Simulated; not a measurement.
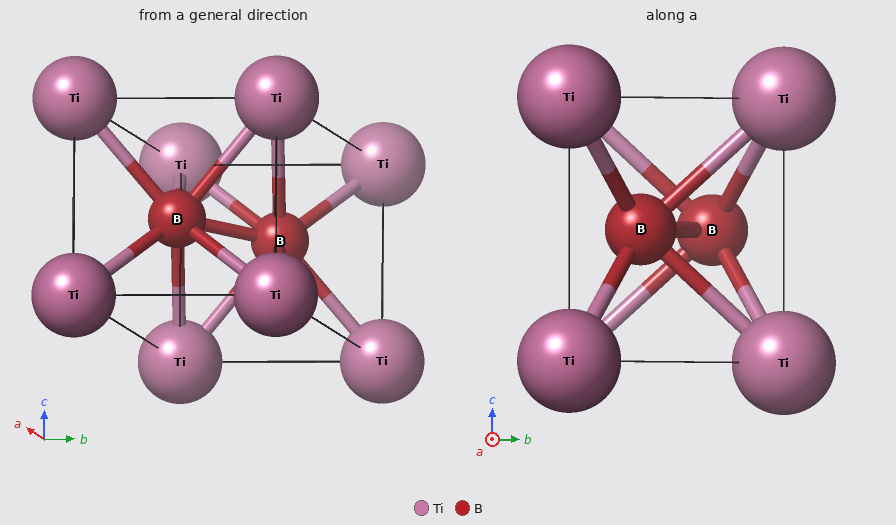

Drawn in the ball-and-stick manner and seen from a general direction and along the a axis. The parallelepiped is the unit cell.

Lattice: a = 3.03 Å, b = 3.04 Å, c = 3.23 Å, α = 90.21°, β = 90.57°, γ = 120.43°.

A stick is drawn for B–B up to 1.95 Å, B–Ti up to 2.97 Å (cut-off distances).

Count the atoms and give the formula.

TiB₂. The cell holds 1 Ti, 2 B, counting shared atoms by their share.

Does the bonding give isolated units, chains, sheets or a framework?

The bonds build a three-dimensional framework.

What structure would it have without the distortion?

Strictly the space group is P-1 (No. 2, within 0.01 Å). It is a distorted form of a primitive hexagonal structure, space group P6/mmm (No. 191) within 0.25 Å: AlB₂ type.

Origin of the cell: a structure as deposited in the Crystallography Open Database. The cell was then strained or its atoms displaced on purpose. The program was used for an electronic-structure calculation on it.

At this level of theory the cell isn't at rest (stretched, at -5 GPa), so its distances can differ from those at equilibrium, the more so the softer the solid.

Cost: the run behind this (3 atoms in its input) took 2.3 min on one thread of Intel Xeon Platinum 8488C (Sapphire Rapids), with a peak memory of 2.4 GiB. The command was `dft run input.yaml --threads 1 --pin off --max-ram 6144MiB --backend cpu --events-out ev --progress --plain --runs-dir out`. The host was shared, so the time is rough. The program was a development build.
